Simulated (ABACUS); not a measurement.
# Geometry relaxation of KF (part 2 of 2)

KF (Fm-3m, 2 atoms in the cell); Kohn-Sham DFT of a periodic cell, PBE, SPMS ONCV 1.0 PBE, no spin polarisation (ABACUS 3.10.1); cutoff 1360.57 eV, 8×8×8 k-mesh, fermi-dirac of 0.05 eV. The structure derives from an entry of the Crystallography Open Database. The settings are looser than a standard set-up, so the numbers are not reference values.

Geometry of the input (Å; fractional positions):
```
0.0000  2.6719  2.6719
2.6719  0.0000  2.6719
2.6719  2.6719  0.0000
K  0.0000  0.0000  0.0000
F  0.5000  0.5000  0.5000
```

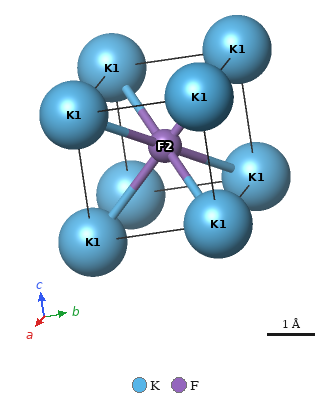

*The geometry at step 2 of the log (ball-and-stick view of the cell of the calculation, seen slightly off an axis; atoms are numbered from 1 in the order of the input).*

**The program's output, continued**
```
 SETUP PLANE WAVES FOR CHARGE/POTENTIAL
                    number of plane waves = 39189
                         number of sticks = 1519

 PARALLEL PW FOR CHARGE/POTENTIAL
     PROC   COLUMNS(POT)             PW
        1            379           9796
        2            380           9797
        3            380           9798
        4            380           9798
 --------------- sum -------------------
        4           1519          39189
                            number of |g| = 374
                                  max |g| = 36.1331
                                  min |g| = 0

----------- Double Check Mixing Parameters Begin ------------
mixing_type: broyden
mixing_beta: 0.7
mixing_gg0: 1
mixing_gg0_min: 0.1
mixing_ndim: 8
----------- Double Check Mixing Parameters End ------------

 LATTICE VECTORS: (CARTESIAN COORDINATE: IN UNIT OF A0)
                   -0            +2.77751            +2.77751
             +2.77751                  +0            +2.77751
             +2.77751            +2.77751                  +0
                       right hand lattice = 1
                                   NORM_A = 3.92799
                                   NORM_B = 3.92799
                                   NORM_C = 3.92799
                           ALPHA (DEGREE) = 60
                           BETA  (DEGREE) = 60
                           GAMMA (DEGREE) = 60

 The lattice vectors have been changed (STRU_SIMPLE.cif)

(for optimal symmetric configuration:)
                             BRAVAIS TYPE = 3
                     BRAVAIS LATTICE NAME = 03. Cubic F (face-centered)
                                    ibrav = 3
                                    IBRAV = 3
                                  BRAVAIS = FACE CENTERED CUBIC
                       LATTICE CONSTANT A = 5.55501
Original cell was already a primitive cell.
                        ROTATION MATRICES = 48
              PURE POINT GROUP OPERATIONS = 48
                   SPACE GROUP OPERATIONS = 48
                              POINT GROUP = O_h
               POINT GROUP IN SPACE GROUP = O_h

 SETUP K-POINTS
                                    nspin = 1
                   Input type of k points = Monkhorst-Pack(Gamma)
                                   nkstot = 512
                       right hand lattice = 1
(for reciprocal lattice: )
                             BRAVAIS TYPE = 2
                     BRAVAIS LATTICE NAME = 02. Cubic I (body-centered)
                                    ibrav = 2
                       right hand lattice = 1
(for k-lattice: )
                             BRAVAIS TYPE = 2
                     BRAVAIS LATTICE NAME = 02. Cubic I (body-centered)
                                    ibrav = 2
                       right hand lattice = 1
                        ROTATION MATRICES = 48
                               nkstot_ibz = 29
K-POINTS REDUCTION ACCORDING TO SYMMETRY
     IBZ    DIRECT_X    DIRECT_Y    DIRECT_Z  WEIGHT  ibz2bz
       1  0.00000000  0.00000000  0.00000000  0.0020       0
       2  0.12500000  0.12500000  0.12500000  0.0156       1
       3  0.25000000  0.25000000  0.25000000  0.0156       2
       4  0.37500000  0.37500000  0.37500000  0.0156       3
       5  0.50000000  0.50000000  0.50000000  0.0078       4
       6  0.12500000  0.12500000  0.00000000  0.0117       9
       7  0.25000000  0.25000000  0.12500000  0.0469      10
       8  0.37500000  0.37500000  0.25000000  0.0469      11
       9  0.50000000  0.50000000  0.37500000  0.0469      12
      10  0.50000000  0.37500000  0.37500000  0.0469      13
      11  0.37500000  0.25000000  0.25000000  0.0469      14
      12  0.12500000  0.12500000  0.25000000  0.0234      15
      13  0.25000000  0.25000000  0.00000000  0.0117      18
      14  0.37500000  0.37500000  0.12500000  0.0469      19
      15  0.50000000  0.50000000  0.25000000  0.0469      20
      16 -0.37500000  0.37500000  0.37500000  0.0469      21
      17  0.50000000  0.25000000  0.25000000  0.0234      22
      18  0.37500000  0.37500000  0.00000000  0.0117      27
      19  0.50000000  0.50000000  0.12500000  0.0469      28
      20 -0.25000000  0.37500000  0.37500000  0.0234      29
      21  0.50000000  0.50000000  0.00000000  0.0059      36
      22  0.37500000  0.25000000  0.12500000  0.0469      83
      23  0.50000000  0.37500000  0.25000000  0.0938      84
      24  0.50000000  0.37500000 -0.37500000  0.0469      85
      25  0.50000000  0.37500000  0.12500000  0.0469      92
      26  0.50000000  0.37500000 -0.25000000  0.0938      93
      27 -0.37500000  0.37500000  0.25000000  0.0469      94
      28 -0.12500000  0.50000000  0.37500000  0.0234     101
      29  0.50000000  0.25000000 -0.25000000  0.0117     166

                               nkstot now = 29
[... K-POINTS DIRECT COORDINATES: 29 rows ...]

           k-point number in this process = 29
       minimum distributed K point number = 29
[... stars of the k points ...]

[... K-POINTS CARTESIAN COORDINATES: 29 rows ...]

[... K-POINTS DIRECT COORDINATES: 29 rows ...]

 SETUP PLANE WAVES FOR WAVE FUNCTIONS
     energy cutoff for wavefunc (unit:Ry) = 100
              fft grid for wave functions = [ 48, 48, 48 ]
                    number of plane waves = 6183
                         number of sticks = 439

 PARALLEL PW FOR WAVE FUNCTIONS
     PROC   COLUMNS(POT)             PW
        1            110           1546
        2            109           1546
        3            110           1545
        4            110           1546
 --------------- sum -------------------
        4            439           6183

 SET NONLOCAL PSEUDOPOTENTIAL PROJECTORS
 SET NONLOCAL PSEUDOPOTENTIAL PROJECTORS
 max number of nonlocal projetors among all species is 6

 -------------------------------------------
 SELF-CONSISTENT
 -------------------------------------------

 SETUP SEARCHING RADIUS FOR PROGRAM TO SEARCH ADJACENT ATOMS
                  longest orb rcut (Bohr) = 10
   longest nonlocal projector rcut (Bohr) = 2.7
                     search radius (Bohr) = 25.4
              searching radius is (Bohr)) = 25.4
         searching radius unit is (Bohr)) = 1.89
                         PeriodicBoundary = 1
                        Radius(unit:lat0) = 13.4
                                   glayer = [ 6, 6, 6 ]
                             glayer_minus = [ 5, 5, 5 ]

Find the coordinate range of the input atom(unit:lat0).
                                  min_tau = [ -27.8, -27.8, -27.8 ]
                                  max_tau = [ 30.6, 30.6, 30.6 ]
                                BoxNumber = [ 11, 11, 11 ]

 SETUP EXTENDED REAL SPACE GRID FOR GRID INTEGRATION
                          real space grid = [ 48, 48, 48 ]
                 big cell numbers in grid = [ 12, 12, 12 ]
             meshcell numbers in big cell = [ 4, 4, 4 ]
                        extended fft grid = [ 20, 20, 20 ]
                dimension of extened grid = [ 53, 53, 53 ]
                            UnitCellTotal = 125
              Atom number in sub-FFT-grid = 2
    Local orbitals number in sub-FFT-grid = 9
                                ParaV.nnr = 2305
                                 init_chg = atomic

 LCAO ALGORITHM --------------- ION=   1  ELEC=   1--------------------------------

 Density error is 0.0973924138273
----------------------------------------------------------
     Energy           Rydberg                 eV
----------------------------------------------------------
 E_KohnSham     -109.0201051693      -1483.2946268615
 E_Harris       -105.3309507855      -1433.1011064409
 E_Fermi        0.3230932889         4.3959097152
----------------------------------------------------------

 LCAO ALGORITHM --------------- ION=   1  ELEC=   2--------------------------------

 Density error is 0.0193559507654
----------------------------------------------------------
     Energy           Rydberg                 eV
----------------------------------------------------------
 E_KohnSham     -109.0690562668      -1483.9606407105
 E_Harris       -108.7454274804      -1479.5574451790
 E_Fermi        0.3840793556         5.2256677206
----------------------------------------------------------

 LCAO ALGORITHM --------------- ION=   1  ELEC=   3--------------------------------

 Density error is 0.00757326175437
----------------------------------------------------------
     Energy           Rydberg                 eV
----------------------------------------------------------
 E_KohnSham     -109.0696784514      -1483.9691059663
 E_Harris       -109.1114649226      -1484.5376400740
 E_Fermi        0.4336306790         5.8998480619
----------------------------------------------------------

 LCAO ALGORITHM --------------- ION=   1  ELEC=   4--------------------------------

 Density error is 0.00185253218714
----------------------------------------------------------
     Energy           Rydberg                 eV
----------------------------------------------------------
 E_KohnSham     -109.0696325331      -1483.9684812170
 E_Harris       -108.9941489569      -1482.9414744750
 E_Fermi        0.4328453286         5.8891628221
----------------------------------------------------------

 LCAO ALGORITHM --------------- ION=   1  ELEC=   5--------------------------------

 Density error is 0.00105646898319
----------------------------------------------------------
     Energy           Rydberg                 eV
----------------------------------------------------------
 E_KohnSham     -109.0696758602      -1483.9690707111
 E_Harris       -109.1144164555      -1484.5777977392
 E_Fermi        0.4337075323         5.9008937053
----------------------------------------------------------

 LCAO ALGORITHM --------------- ION=   1  ELEC=   6--------------------------------

 Density error is 3.68700310463e-05
----------------------------------------------------------
     Energy           Rydberg                 eV
----------------------------------------------------------
 E_KohnSham     -109.0696844628      -1483.9691877566
 E_Harris       -109.0712731264      -1483.9908026334
 E_Fermi        0.4333400876         5.8958943634
----------------------------------------------------------

 LCAO ALGORITHM --------------- ION=   1  ELEC=   7--------------------------------

 Density error is 4.62282480069e-06
----------------------------------------------------------
     Energy           Rydberg                 eV
----------------------------------------------------------
 E_KohnSham     -109.0696844757      -1483.9691879322
 E_Harris       -109.0694824656      -1483.9664394432
 E_Fermi        0.4333203786         5.8956262088
----------------------------------------------------------

 LCAO ALGORITHM --------------- ION=   1  ELEC=   8--------------------------------

 Density error is 1.11490376765e-06
----------------------------------------------------------
     Energy           Rydberg                 eV
----------------------------------------------------------
 E_KohnSham     -109.0696844760      -1483.9691879361
 E_Harris       -109.0697337575      -1483.9698584448
 E_Fermi        0.4333220585         5.8956490650
----------------------------------------------------------

 LCAO ALGORITHM --------------- ION=   1  ELEC=   9--------------------------------

 Density error is 1.3988673614e-08
----------------------------------------------------------
     Energy           Rydberg                 eV
----------------------------------------------------------
 E_KohnSham     -109.0696844760      -1483.9691879362
 E_KS(sigma->0) -109.0696844760      -1483.9691879362
 E_Harris       -109.0696850845      -1483.9691962153
 E_band         -8.3983199097        -114.2650043988
 E_one_elec     -46.5855119631       -633.8284069455
 E_Hartree      31.4741957188        428.2284017432
 E_xc           -24.0996629949       -327.8927366099
 E_Ewald        -69.8587052369       -950.4764461240
 E_entropy(-TS) -0.0000000000        -0.0000000000
 E_descf        0.0000000000         0.0000000000
 E_exx          0.0000000000         0.0000000000
 E_Fermi        0.4333215957         5.8956427681
----------------------------------------------------------

 charge density convergence is achieved
 final etot is -1483.9691879 eV
 EFERMI = 5.8956427681 eV

 STATE ENERGY(eV) AND OCCUPATIONS    NSPIN == 1
 1/29 kpoint (Cartesian) = 0.0000 0.0000 0.0000 (1226 pws)
       1       -25.8825     0.00390625
       2       -14.3870     0.00390625
       3       -9.20534     0.00390625
       4       -9.20534     0.00390625
       5       -9.20534     0.00390625
       6        4.00051     0.00390625
       7        4.00051     0.00390625
       8        4.00051     0.00390625
       9        6.81993    3.66031e-11

 2/29 kpoint (Cartesian) = 0.022502 0.022502 0.022502 (1215 pws)
       1       -25.8755      0.0312500
       2       -14.3950      0.0312500
       3       -9.22520      0.0312500
       4       -9.21039      0.0312500
       5       -9.21039      0.0312500
       6        3.76695      0.0312500
       7        3.97739      0.0312500
       8        3.97739      0.0312500
       9        7.34471    8.09913e-15

 3/29 kpoint (Cartesian) = 0.045004 0.045004 0.045004 (1209 pws)
       1       -25.8585      0.0312500
       2       -14.4107      0.0312500
       3       -9.27253      0.0312500
       4       -9.22252      0.0312500
       5       -9.22252      0.0312500
       6        3.36638      0.0312500
       7        3.92174      0.0312500
       8        3.92174      0.0312500
       9        8.56306    2.11832e-25

 4/29 kpoint (Cartesian) = 0.067507 0.067507 0.067507 (1209 pws)
       1       -25.8414      0.0312500
       2       -14.4039      0.0312500
       3       -9.31823      0.0312500
       4       -9.23459      0.0312500
       5       -9.23459      0.0312500
       6        2.96041      0.0312500
       7        3.86631      0.0312500
       8        3.86631      0.0312500
       9        10.1596    2.87745e-39

 5/29 kpoint (Cartesian) = 0.090009 0.090009 0.090009 (1208 pws)
       1       -25.8343      0.0156250
       2       -14.3467      0.0156250
       3       -9.33462      0.0156250
       4       -9.23957      0.0156250
       5       -9.23957      0.0156250
       6        2.52599      0.0156250
       7        3.84341      0.0156250
       8        3.84341      0.0156250
       9        11.7174    4.23095e-53

 6/29 kpoint (Cartesian) = 0.0000 0.0000 0.045004 (1221 pws)
       1       -25.8732      0.0234375
       2       -14.3947      0.0234375
       3       -9.22532      0.0234375
       4       -9.22532      0.0234375
       5       -9.21323      0.0234375
       6        3.68971      0.0234375
       7        3.99050      0.0234375
       8        3.99050      0.0234375
       9        7.48774    3.47644e-16

[... levels at 23 further k points ...]

 correction force for each atom along direction 1 is -1.49738e-14
 correction force for each atom along direction 2 is -1.06266e-14
 correction force for each atom along direction 3 is -6.30800e-15
------------------------------------------------------------------------------------------
 TOTAL-FORCE (eV/Angstrom)
------------------------------------------------------------------------------------------
                        K1         0.0000000000         0.0000000000         0.0000000000
                        F1         0.0000000000         0.0000000000         0.0000000000
------------------------------------------------------------------------------------------

----------------------------------------------------------------
 TOTAL-STRESS (KBAR)
----------------------------------------------------------------
         0.7106796236        -0.0000000000        -0.0000000000
         0.0000000000         0.7106796236         0.0000000000
         0.0000000000        -0.0000000000         0.7106796236
----------------------------------------------------------------
 TOTAL-PRESSURE: 0.710680 KBAR

 --------------------------------------------
 !FINAL_ETOT_IS -1483.9691879362264899 eV
 --------------------------------------------
```

**File opt.log**
```
      Step          Energy          fmax
BFGS:    0    -1483.907637        0.550129
BFGS:    1    -1483.919782        0.486771
BFGS:    2    -1483.968179        0.065121
BFGS:    3    -1483.969188        0.009504
```

**File mulliken.txt**
```
 0
CALCULATE THE MULLIkEN ANALYSIS FOR EACH ATOM
 Total charge:	16
Decomposed Mulliken populations
0                              Zeta of K              Spin 1
s                                      0              2.0001
s                                      1              0.3356
SUM OVER M+Zeta                                       2.3357

pz                                     0              2.0005
px                                     0              1.9998
py                                     0              1.9998
SUM OVER M                                            6.0001
SUM OVER M+Zeta                                       6.0001

SUM OVER M+Zeta+L                                     8.3358

Total Charge on atom:                  K              8.3358


1                              Zeta of F              Spin 1
s                                      0              1.9600
SUM OVER M+Zeta                                       1.9600

pz                                     0              1.8370
px                                     0              1.9501
py                                     0              1.9172
SUM OVER M                                            5.7042
SUM OVER M+Zeta                                       5.7042

SUM OVER M+Zeta+L                                     7.6642

Total Charge on atom:                  F              7.6642
```

**Trajectory as extended XYZ (Å, eV, eV/Å), 4 frames, from step=0 to step=3**
```
2
Lattice="0.0000 2.6719 2.6719 2.6719 0.0000 2.6719 2.6719 2.6719 0.0000" Properties=species:S:1:pos:R:3:forces:R:3 step=0 energy=-1483.90764 pressure_GPa=4.62
K     0.0000    0.0000    0.0000    0.0000   0.0000   0.0000
F     2.6719    2.6719    2.6719    0.0000   0.0000   0.0000
2
Lattice="0.0000 2.6824 2.6824 2.6824 0.0000 2.6824 2.6824 2.6824 0.0000" Properties=species:S:1:pos:R:3:forces:R:3 step=1 energy=-1483.91978 pressure_GPa=4.04
K     0.0000    0.0000    0.0000    0.0000   0.0000   0.0000
F     2.6824    2.6824    2.6824    0.0000   0.0000   0.0000
2
Lattice="-0.0000 2.7646 2.7646 2.7646 0.0000 2.7646 2.7646 2.7646 0.0000" Properties=species:S:1:pos:R:3:forces:R:3 step=2 energy=-1483.96818 pressure_GPa=0.49
K     0.0000    0.0000    0.0000    0.0000   0.0000   0.0000
F     2.7646    2.7646    2.7646    0.0000   0.0000   0.0000
2
Lattice="-0.0000 2.7775 2.7775 2.7775 0.0000 2.7775 2.7775 2.7775 0.0000" Properties=species:S:1:pos:R:3:forces:R:3 step=3 energy=-1483.96919 pressure_GPa=0.07
K     0.0000    0.0000    0.0000    0.0000   0.0000   0.0000
F     2.7775    2.7775    2.7775    0.0000   0.0000   0.0000
```

**Key numbers**

| quantity | value |
| --- | --- |
| outcome | converged |
| space group (tolerance 0.01 Å) | Fm-3m (225) |
| electrons treated | 16 |
| free energy | −1483.9692 eV |
| Fermi energy | 5.896 eV |
| gap on the k-point mesh | 2.82 eV |
| pressure | 0.07 GPa |
| final volume | 42.85 Å³ |
| largest force (length of the vector) at the end | under 0.001 eV/Å |
| final cell | a = 3.928 Å, b = 3.928 Å, c = 3.928 Å, α = 60.00°, β = 60.00°, γ = 60.00° |
| hardware | 4 threads of Intel Xeon @ 2.90GHz (Ice Lake), 16 GiB of memory available, shared host |

The settings depart from the standard set-up of this series, which can bear on the numbers. Points of doubt noted for this run: home made orbitals.
